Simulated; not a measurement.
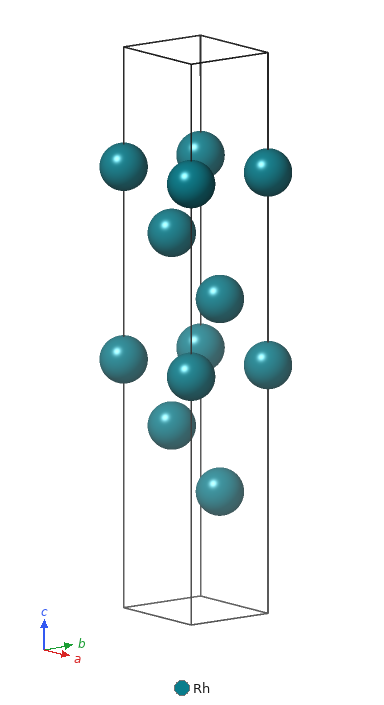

The image is a spheres-only drawing of a crystal, viewed from a general direction. Atoms at the boundary of the simulation cell (the box) are drawn once for each face, edge or corner they touch. Cell: a = 2.689 Å, b = 2.689 Å, c = 19.174 Å, α = 90.00°, β = 90.00°, γ = 60.00°.

Characterise what is shown.

The element is rhodium. The cell holds six atoms. Rh takes three kinds of site: two a cell with nine Rh at about 2.7 Å; two a cell with twelve Rh in a cuboctahedral arrangement at about 2.7 Å; two a cell with twelve Rh in a cuboctahedral arrangement at about 2.7 Å.

The structure was taken from a structure as deposited in the Crystallography Open Database. The crystal was then opened or pressed together across a cut. It was run through an electronic-structure code as a DFT input.

The PBE single point behind this (6 atoms in its input) needed 48 s on 2 threads of Arm Neoverse V1, with a peak memory of 0.94 GiB. The host was shared, and the program was a development build.
